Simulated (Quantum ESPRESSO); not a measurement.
## Energy of Cu2O along an even scaling of the cell

System: Cu2O (6 atoms in the cell).
Method: Kohn-Sham DFT of a periodic cell, PBE, GBRV 1.5 PBE, no spin polarisation (Quantum ESPRESSO 7.5).

The 7 runs differ only in the geometry, by an even scaling of the cell at fixed fractional positions. The structure derives from an entry of the Crystallography Open Database.

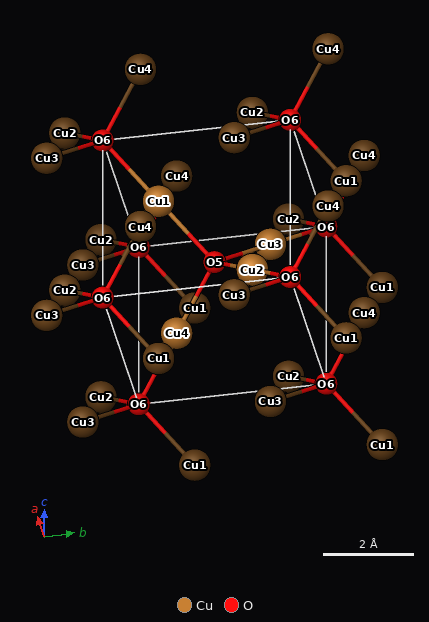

Figure 1. The structure of run 4 (ball-and-stick view of the cell of the calculation, seen at an oblique angle; neighbours outside the cell are drawn fainter; atoms are numbered from 1 in the order of the input).

### Input of run 4
```
&CONTROL
  calculation = 'scf'
  prefix = 'pwscf'
  outdir = './tmp'
  pseudo_dir = './pseudo'
  tprnfor = .true.
  tstress = .true.
  disk_io = 'nowf'
/
&SYSTEM
  ibrav = 0
  nat = 6
  ntyp = 2
  ecutwfc = 45
  ecutrho = 360
  nbnd = 57
  occupations = 'smearing'
  smearing = 'fd'
  degauss = 0.00367493
/
&ELECTRONS
  conv_thr = 1.2d-09
  electron_maxstep = 120
  mixing_beta = 0.5
/
ATOMIC_SPECIES
Cu    63.5460 cu_pbe_v1.2.uspp.F.UPF
O     15.9990 o_pbe_v1.2.uspp.F.UPF
CELL_PARAMETERS angstrom
   4.2600000000    0.0000000000    0.0000000000
   0.0000000000    4.2600000000    0.0000000000
   0.0000000000    0.0000000000    4.2600000000
ATOMIC_POSITIONS crystal
Cu     0.7500000000    0.2500000000    0.7500000000
Cu     0.7500000000    0.7500000000    0.2500000000
Cu     0.2500000000    0.7500000000    0.7500000000
Cu     0.2500000000    0.2500000000    0.2500000000
O      0.5000000000    0.5000000000    0.5000000000
O      0.0000000000    0.0000000000    0.0000000000
K_POINTS automatic
6 6 6 0 0 0
```

Command:
```bash
OMP_NUM_THREADS=1 mpirun -n 2 pw.x -nk 2 -in pw.in > pw.out
```

Run 2 differs from it as follows:
```diff
-   4.2600000000    0.0000000000    0.0000000000
-   0.0000000000    4.2600000000    0.0000000000
-   0.0000000000    0.0000000000    4.2600000000
+   4.2024253747    0.0000000000    0.0000000000
+   0.0000000000    4.2024253747    0.0000000000
+   0.0000000000    0.0000000000    4.2024253747
```

### Results, with one run withheld

```tsv
run	volume per atom (Å³)	free energy per atom, from the lowest run given (meV)	pressure (GPa)	gap on the mesh (eV)
1	12.112	45.41	12.46	0.72
2	12.369	?	?	?
3	12.627	13.61	5.89	0.61
4	12.885	5.03	3.19	0.56
5	13.142	0.63	0.69	0.52
6	13.400	0.00	−1.47	0.48
7	13.658	2.77	−3.36	0.44
```

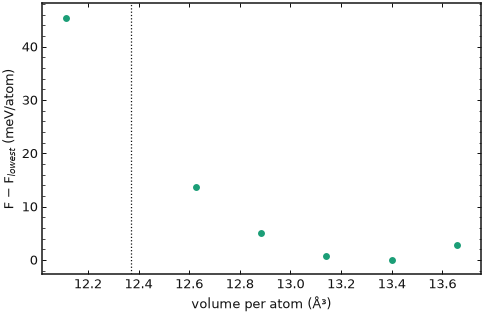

Figure 2. Free energy per atom of the runs given; the dotted line marks run 2.

What should run 2 give?

A cubic polynomial in V^(−2/3) (the Birch–Murnaghan form), fitted to the 6 runs given, misses them by at most 0.02 meV per atom. With x = V^(−2/3) − 0.18130 Å⁻², it reads F = 3.4471 + 2206.5 x + 3.3753e+05 x² + 5.8449e+05 x³ (meV per atom). At run 2 it gives 26.93 meV per atom, and the run itself gives 26.88. The slope of the fit gives a pressure −dF/dV of 9.84 GPa there, and the run prints 8.98 GPa. The two needn't agree exactly: the fit is approximate, and the printed stress is taken on a finite basis. The fit has its minimum at 13.316 Å³ per atom, where V d²F/dV² gives 112 GPa: the bulk modulus at this level, since symmetry fixes the shape and the positions. The gap on the mesh goes, without turning, from 0.72 eV in run 1 to 0.44 eV in run 7; run 2 has 0.66 eV. These are gaps of this functional on this mesh, which can miss the band edges; they aren't the measured gap.

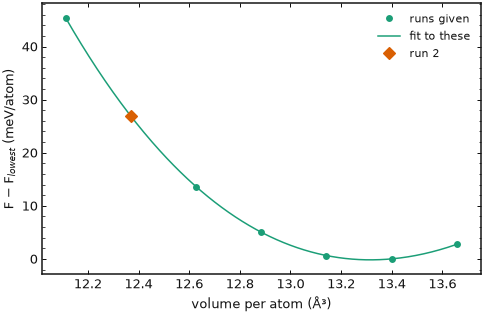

Figure 3. The fit and the withheld run.

### Some lines of the output (run 2)
```
[...]
     total energy              =   -1679.59958742 Ry
     total energy              =   -1679.59699509 Ry
     total energy              =   -1679.59816029 Ry
     total energy              =   -1679.59812871 Ry
     total energy              =   -1679.59812633 Ry
     total energy              =   -1679.59813866 Ry
     total energy              =   -1679.59814942 Ry
     total energy              =   -1679.59814961 Ry
     total energy              =   -1679.59814963 Ry
     the Fermi energy is    11.6790 ev
!    total energy              =   -1679.59814963 Ry
     The total energy is F=E-TS. E is the sum of the following terms:
     Computing stress (Cartesian axis) and pressure
          total   stress  (Ry/bohr**3)                   (kbar)     P=       89.76
```

Cost: 7 timed runs behind this (PBE single point; inputs of 6 atoms) needed 67 to 90 s of wall time each (median 70 s), on 2 MPI ranks of Arm Neoverse V1. The hosts were shared, so the times are rough.
